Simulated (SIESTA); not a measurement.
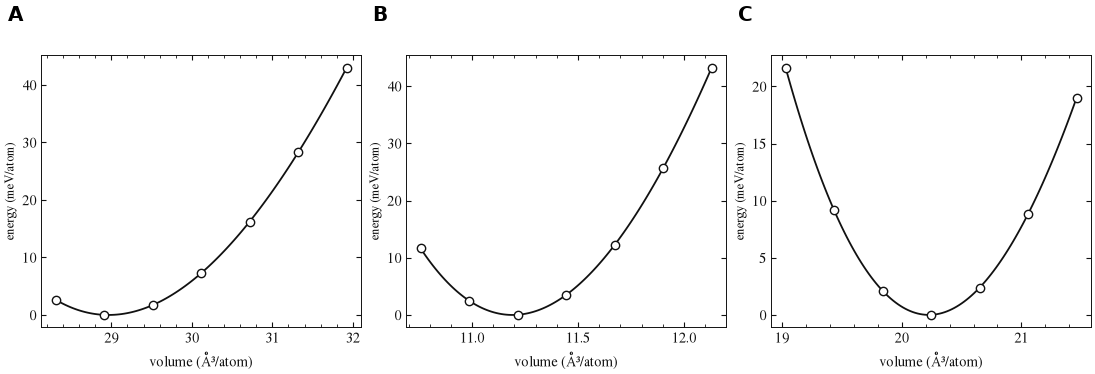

Each panel shows the energy against volume for one of these solids: AlP, F-43m (No. 216); GaN, F-43m (No. 216); TlBiSe₂, R-3m (No. 166).

Computed with SIESTA 5.4.2: DFT in numerical atomic orbitals with pseudopotentials, no spin polarisation; energies at scaled volumes of the given cell, shape and fractions fixed, counted from the fit's minimum, third-order Birch-Murnaghan fit. Level: LDA.

Question: Which panel belongs to which solid?

Answer: A is TlBiSe₂ (energy from 0.02 meV/atom to 43.00 meV/atom, V0 28.96 Å³/atom, B0 54.7 GPa); B is GaN (energy from 0.04 meV/atom to 43.22 meV/atom, V0 11.19 Å³/atom, B0 205 GPa); C is AlP (energy from 0.00 meV/atom to 21.64 meV/atom, V0 20.23 Å³/atom, B0 89 GPa).

For AlP, limits of the calculation: mulliken charges of long orbitals.

For GaN, limits of the calculation: mulliken charges of long orbitals.

For TlBiSe₂, limits of the calculation: mulliken charges of long orbitals; spin-orbit coupling left out, heavy elements; the atomic fractions, and in a volume scan the shape, are frozen while scaling, which makes layered, chain and framework solids too stiff.

Timing: 3 timed runs behind this (LDA equation of state; inputs of 2 to 4 atoms) took 3.9 to 25 min of wall time each, on one thread of various Arm Neoverse and Intel Xeon processors. The hosts were shared, so the times are rough.
